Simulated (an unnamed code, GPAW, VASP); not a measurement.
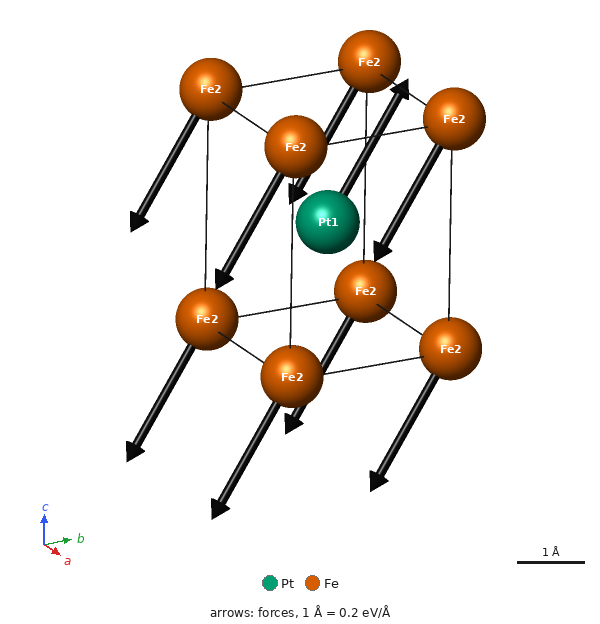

FePt (2 atoms) with its atoms moved off their places at random, by some hundredths of an ångström. The arrows are the forces from the unnamed code (unnamed-code PAW). The parent cell is a structure as deposited in the Crystallography Open Database.

```
Pt Fe
1.0
     2.72350    0.00000    0.00000
     0.00000    2.72350    0.00000
     0.00000    0.00000    3.72000
Pt Fe
1 1
Direct
  0.49659 0.49727 0.50219
  0.99122 0.01900 0.01158
```

The same cell was run in three programs or potential sets. Alike in all runs: functional PBE; k mesh 10 × 10 × 7 on the run's cell of 2 atoms; occupations fermi-dirac, width 0.05 eV; collinear spin, ferromagnetic start; no spin-orbit coupling. The table gives the Cartesian components of the force on Pt1; with the net force removed, that on Fe2 is equal and opposite.

| program | Fx on Pt1 (eV/Å) | Fy on Pt1 (eV/Å) | Fz on Pt1 (eV/Å) |
| --- | --- | --- | --- |
| unnamed code (unnamed-code PAW) | -0.063 | 0.256 | 0.318 |
| GPAW (PAW data 1.2.1) | ? | ? | ? |
| VASP (PBE potentials, release 64 Pt, Fe) | -0.062 | 0.252 | 0.313 |

Estimate the row of GPAW (PAW data 1.2.1).

(-0.065, 0.262, 0.328) eV/Å on Pt1. The medians of the other rows are -0.063, 0.254, 0.315 eV/Å.

How well do the programs agree?

The size of the force spans 0.406 to 0.424 eV/Å. Against the median force vectors, the rows deviate by 0.007 eV/Å rms as a rule, and GPAW (PAW data 1.2.1) most, by 0.012 eV/Å. With one functional throughout, the spread comes from potentials, basis sets and numerical settings, or from slightly different magnetic solutions. Deviations count direction as well as size.

Cost of the runs:

|  | unnamed code | GPAW | VASP |
| --- | --- | --- | --- |
| wall time | 47 s | – | – |
| run on | 1 thread | 1 thread | 1 core |
| processor | Intel Xeon at 2.3 GHz | Arm Neoverse V1 | Intel Xeon Platinum 8488C (Sapphire Rapids) |
| launch command | `dft run input.yaml --threads 1 --pin off --max-ram 3584MiB --backend cpu --events-out ev --progress --plain --runs-dir out` | `OMP_NUM_THREADS=1 python run.py` | `mpirun -np 1 vasp_std > vasp.out` |

Each run was timed once on a shared host, so it is rough. A run may also have computed things that aren't shown. The unnamed code was a development build.
